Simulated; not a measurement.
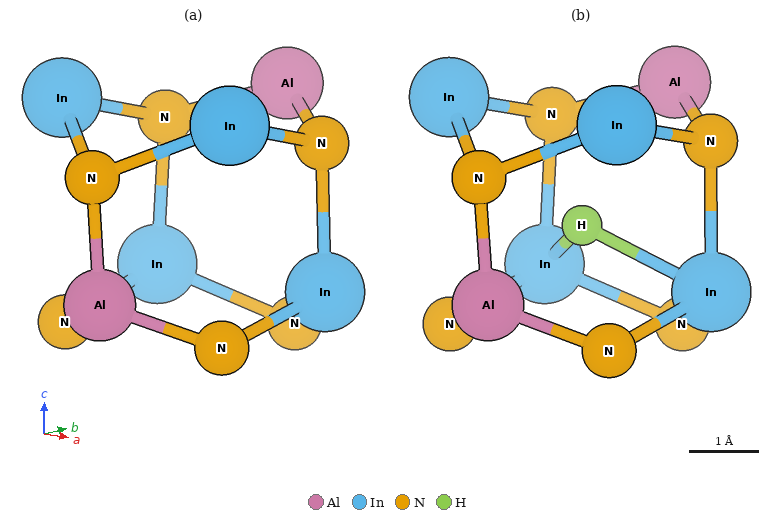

Left: perfect AlIn2N3. Right: the same region with one point defect, after relaxing the atoms in a supercell of 48 sites. Style: ball-and-stick. Shown: the atoms within 3.3 Å of one point, from a free direction.

Computed with an electronic-structure code, DFT PBE, scalar-relativistic, plane waves, PAW. Settings: plane-wave cutoff 420 eV; k-point mesh 2 × 2 × 2; occupations gaussian; smearing width 0.01 eV; mesh shifted by (0.5, 0.5, 0.5); collinear spin. The cell is small and the k-mesh coarse, so the numbers are rough. The axes drawn are those of the host's conventional cell.

Q: What kind of defect was made?

A: An extra hydrogen atom is put between the host's atoms (an interstitial).

The charge state of the cell is 0.

Q: What does the relaxation do around it?

A: The H atom starts with 2 In at 2.19 Å, 5 N at 2.24 to 2.44 Å, 1 Al at 2.24 Å around its place and ends with 2 In at 2.14 Å, 1 Al at 2.22 Å, 5 N at 2.31 to 2.46 Å. Of the host's atoms, a nitrogen atom moves furthest from its site, by 0.05 Å. The H atom itself moves about 0.08 Å from where it was put, the exact value depending on how a shift of the host is counted. The cell's net moment is 1.00 μB. Relaxing the atoms from the host's sites lowers the energy by 0.05 eV. At a tolerance of 0.02 Å the relaxed supercell has space group Pm.

Wall time of the runs, where recorded: PBE single point (48 atoms), 8.7 s; PBE relaxation (49 atoms), 93 s. They ran on 4 threads of Intel Xeon Platinum 8488C (Sapphire Rapids). Launch command: `dft run input.yaml --threads 4 --pin off --max-ram 10240MiB --backend cpu --events-out ev --progress --plain --runs-dir out`. The times give a sense of scale, and aren't a controlled comparison. The machines were shared, and the program was a development build.
